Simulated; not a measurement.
Consider TiBrO.

Input file:

```
crystal:
  lattice:
    - [3.539547555, 0.0, 0.0]
    - [0.0, 3.7714651879, 0.0]
    - [0.0, 0.0, 8.4128940962]
  atoms:
    - { symbol: Ti, position: [0.0, 0.5, 0.1111182825], spin: 0.78 }
    - { symbol: Ti, position: [0.5, 0.0, 0.8888817175], spin: 0.78 }
    - { symbol: Br, position: [0.5, 0.5, 0.3314838618] }
    - { symbol: Br, position: [0.0, 0.0, 0.6685161382] }
    - { symbol: O, position: [0.5, 0.5, 0.9524473498] }
    - { symbol: O, position: [0.0, 0.0, 0.0475526502] }
basis:
  ecutwfc: 420
kpoints:
  mp_grid: { grid: [8, 8, 4] }
hamiltonian:
  xc: pbe
  dispersion: d3bj
  hubbard: { sites: [{ species: Ti, l: d, u_eff: 4.0 }] }
scf:
  occupations: { method: gaussian, width: 0.02 }
output:
  forces: true
  stress: true
  eigenvalues: true
  populations: true
  write_density: true
  write_potential: true
  elf: true
  volumetric_format: npy
magnetization:
  spin_polarized: true
relax:
  adjacent_minimum: "off"
  f_tol: 0.01
  max_steps: 30
  cell: { stress_tol: 0.1, fix: [volume] }
```

Command:

```sh
dft run input.yaml --threads 2 --pin off --max-ram 5120MiB --backend cpu --events-out ev --progress --plain --runs-dir out
```

Below, planes, directions and counts refer to the conventional cell (a = 3.56 Å, b = 3.80 Å, c = 8.30 Å, α = 90.00°, β = 90.00°, γ = 90.00°).

The fields are those of the relaxed geometry.

Space group Pmmn; changed on purpose from its base cell (volume × 0.97, shape and atoms relaxed); Hubbard U of 4 eV on Ti d only; spin-polarised.

These are results of an electronic-structure code, DFT PBE+U+D3(BJ), scalar-relativistic, plane waves, PAW, not measurements.

**What will maps of the valence pseudo-density, electron localisation function and spin density show?**

Ti–O (1.97 Å): the density is about 0.66 e/Å³ at the midpoint; the ELF peaks at about 0.85 in the valence shell of O, 0.6 Å from its nucleus, and is about 0.20 at the midpoint (no localised pair shows between them).
The largest spin moments sit on Ti: +0.7 μB (×2) in one cell of 6 atoms: parallel moments (a ferromagnetic arrangement) in this solution. The cell of the calculation (6 atoms) carries 2.0 μB of net spin moment.

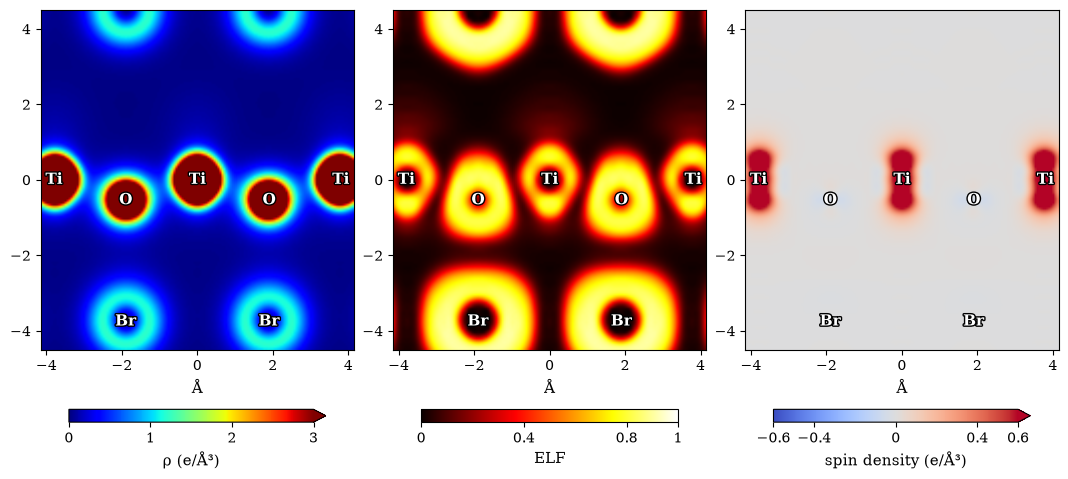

Computed valence pseudo-density, electron localisation function and spin density on the (100) plane of the conventional cell, in this order. 

The density is the valence pseudo-density of a PAW calculation; it isn't the true density close to the nuclei.

Timing: the PBE+U+D3(BJ) fixed-volume relaxation behind this (6 atoms in its input) took 1.9 min on 2 threads of Arm Neoverse V2, with a peak memory of 0.93 GiB. The host was shared, so the time is rough. The program was a development build.
